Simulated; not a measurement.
Consider W12CS24 (cell with a defect).

```yaml
crystal:
  lattice:
    - [0.00000, -10.94558, 0.00000]
    - [-9.47915, 5.47279, 0.00000]
    - [0.00000, 0.00000, -16.93947]
  atoms:
    - { symbol: W, position: [0.66650, 0.66630, 0.99957] }
    - { symbol: W, position: [0.49983, 0.83297, 0.99957] }
    - { symbol: W, position: [0.66649, 0.16629, 0.99957] }
    - { symbol: W, position: [0.49983, 0.33296, 0.99957] }
    - { symbol: W, position: [0.33317, 0.49964, 0.99958] }
    - { symbol: W, position: [0.16650, 0.66630, 0.99958] }
    - { symbol: W, position: [0.99983, 0.83296, 0.99958] }
    - { symbol: W, position: [0.33316, 0.99963, 0.99957] }
    - { symbol: W, position: [0.16650, 0.16630, 0.99958] }
    - { symbol: W, position: [0.99983, 0.33296, 0.99958] }
    - { symbol: W, position: [0.83317, 0.49963, 0.99958] }
    - { symbol: W, position: [0.83317, 0.99963, 0.99957] }
    - { symbol: S, position: [0.66650, 0.49964, 0.09262] }
    - { symbol: S, position: [0.49984, 0.66631, 0.09262] }
    - { symbol: S, position: [0.66650, 0.99963, 0.09261] }
    - { symbol: S, position: [0.49983, 0.16630, 0.09262] }
    - { symbol: S, position: [0.33317, 0.33297, 0.09263] }
    - { symbol: S, position: [0.16650, 0.49963, 0.09263] }
    - { symbol: S, position: [0.99983, 0.66629, 0.09263] }
    - { symbol: S, position: [0.33317, 0.83297, 0.09263] }
    - { symbol: S, position: [0.16650, 0.99963, 0.09263] }
    - { symbol: S, position: [0.99983, 0.16629, 0.09262] }
    - { symbol: S, position: [0.83316, 0.33295, 0.09262] }
    - { symbol: S, position: [0.83317, 0.83297, 0.09262] }
    - { symbol: S, position: [0.66650, 0.49963, 0.90652] }
    - { symbol: S, position: [0.49983, 0.66630, 0.90652] }
    - { symbol: S, position: [0.66649, 0.99963, 0.90651] }
    - { symbol: S, position: [0.49982, 0.16629, 0.90652] }
    - { symbol: S, position: [0.33317, 0.33297, 0.90653] }
    - { symbol: S, position: [0.16650, 0.49963, 0.90653] }
    - { symbol: S, position: [0.99983, 0.66630, 0.90653] }
    - { symbol: S, position: [0.33315, 0.83296, 0.90652] }
    - { symbol: S, position: [0.16650, 0.99963, 0.90653] }
    - { symbol: S, position: [0.99984, 0.16631, 0.90652] }
    - { symbol: S, position: [0.83317, 0.33296, 0.90652] }
    - { symbol: S, position: [0.83317, 0.83296, 0.90652] }
    - { symbol: C, position: [0.00577, 0.99769, 0.49430] }
```

Level of theory: DFT PBE+D3(BJ), scalar-relativistic, plane waves, PAW.

Q: Predict the valence pseudo-density and electron localisation function between the atoms.

A: W–S (2.41 Å): the density is about 0.63 e/Å³ at the midpoint; the ELF peaks at about 0.85 in the valence shell of S, 0.8 Å from its nucleus, and is about 0.50 at the midpoint.

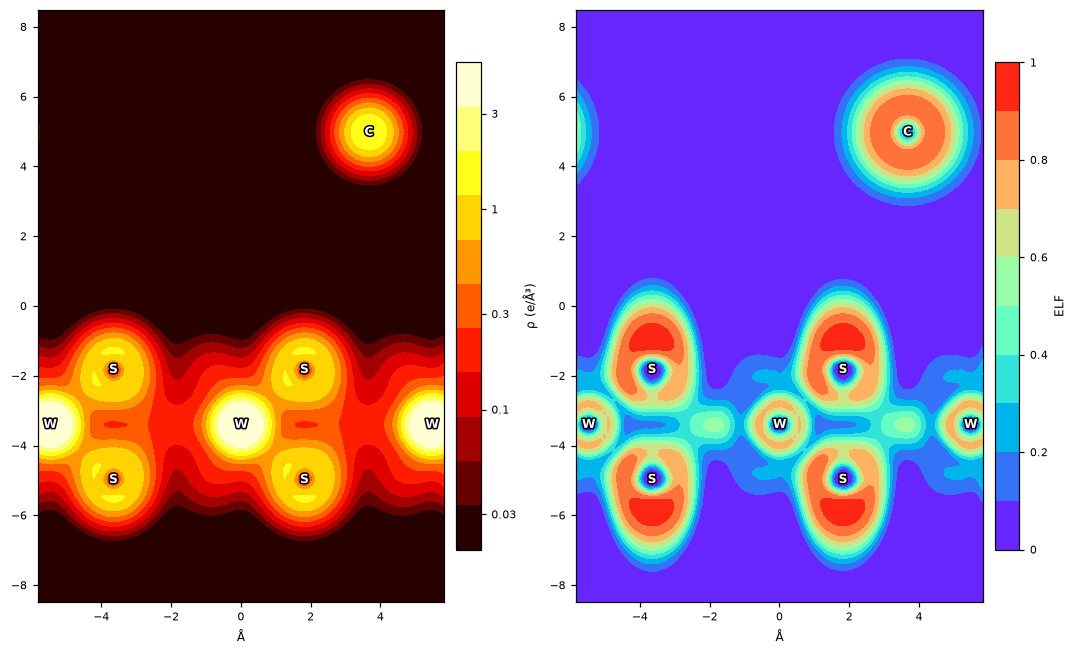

Computed valence pseudo-density and electron localisation function on the (11̄0) plane of the calculation cell, a cut from vacuum to vacuum, in this order. 

Timing: the PBE+D3(BJ) relaxation behind this (37 atoms in its input) needed 6.9 min of wall time on 4 threads of virtual AMD Turin (Zen 5), with a peak memory of 6.9 GiB. Command: `dft run input.yaml --threads 4 --pin off --max-ram 10240MiB --backend cpu --events-out ev --progress --plain --runs-dir out`. The host was shared with other jobs. The program was a development build.
